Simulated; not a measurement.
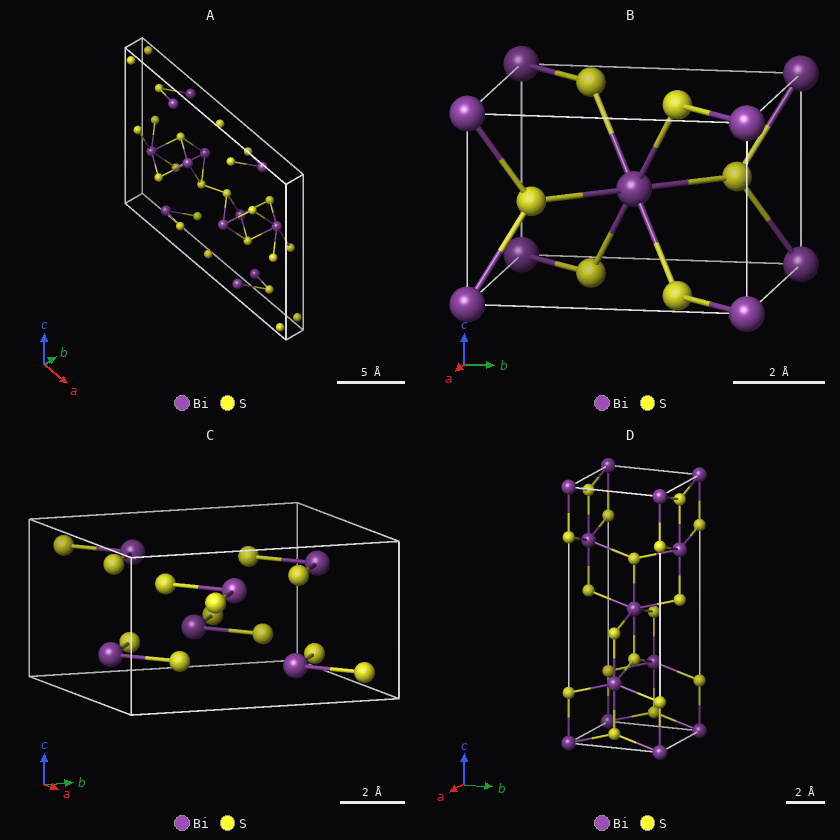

Four structures of BiS₂, each relaxed to rest (conventional cells in solid outline, small ones repeated, each panel with its own scale). Method: DFT PBE, scalar-relativistic, plane waves, PAW, without spin polarisation.

> What are the structures shown?

A: 24 atoms a cell on a base-centred monoclinic lattice, C2/m; B: rutile, P4_2/mnm; C: 12 atoms a cell on a base-centred orthorhombic lattice, Cmcm; D: anatase, I4_1/amd.

> Rank them by energy, lowest first.

A, then B (+334 meV/atom), D (+364 meV/atom) and C (+476 meV/atom), energies at zero smearing.

> Collect the results in a table.

| panel | structure | E − E(lowest) (meV/atom) | volume (Å³/atom) | gap (eV) |
| --- | --- | --- | --- | --- |
| A | C2/m | 0 | 25.7 | 1.16 |
| B | P4_2/mnm | 334 | 28.3 | metal |
| D | I4_1/amd | 364 | 32.1 | metal |
| C | Cmcm | 476 | 31.9 | metal |

Some of these may be structure types tried for this composition rather than known phases, and the most stable form need not be among them. Gaps are taken on the k-mesh, the band path or extra points of each run.

Run times: 4 timed runs behind this (PBE cell relaxation; inputs of 6 to 12 atoms) needed 65 s to 4.3 min of wall time each, on 1 to 4 threads of various Arm Neoverse and Intel Xeon processors. The hosts were shared, and the program was a development build.
